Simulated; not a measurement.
InP (6 atoms in the cell), run with an electronic-structure code.

```
crystal:
  lattice:
    - [2.36285513, -2.36285513, 0.0]
    - [2.36285513, 0.0, -2.36285513]
    - [9.05776886, 2.55968096, 2.55968096]
  atoms:
    - { symbol: In, position: [0.27424861, -0.72575139, 0.7917] }
    - { symbol: In, position: [-0.08685139, -0.08685139, 0.4583666667] }
    - { symbol: In, position: [0.55204861, 0.55204861, 0.1250333333] }
    - { symbol: P, position: [-0.13547639, -0.13547639, 0.8750333333] }
    - { symbol: P, position: [0.50342361, 0.50342361, 0.5417] }
    - { symbol: P, position: [0.14232361, 0.14232361, 0.2083666667] }
basis:
  ecutwfc: 500
kpoints:
  mp_grid: { grid: [7, 7, 3] }
hamiltonian:
  xc: r2scan
scf:
  occupations: { method: gaussian, width: 0.05 }
  max_iter: 80
output:
  forces: true
  eigenvalues: true
  stress: true
```

Command:
```bash
dft run input.yaml --threads 2 --pin off --max-ram 5120MiB --backend cpu --events-out ev --progress --plain --runs-dir out
```

### How does the iteration go?

The run converged; it took 7 iterations. The residual falls at every step. The input holds a fault (a lattice far too small). The SCF closed all the same, which doesn't make the results meaningful for the real system.

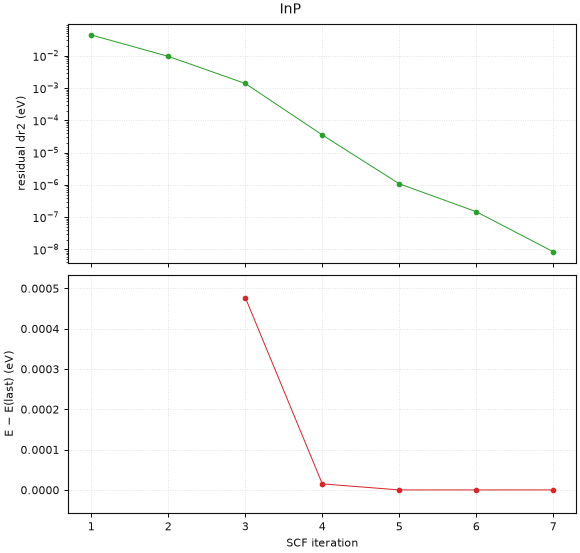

SCF iterations of a calculation: density residual dr2, Harris–Foulkes energy less its last value. The starting density is a sum of atomic densities corrected by a trained network. The first two energies lie far off the scale and aren't drawn.

Timing: the run behind this (6 atoms in its input) took 17 s of wall time on 2 threads of Intel Xeon Platinum 8175M (Skylake/Cascade Lake), with a peak memory of 0.61 GiB. The host was shared with other jobs. The program was a development build.
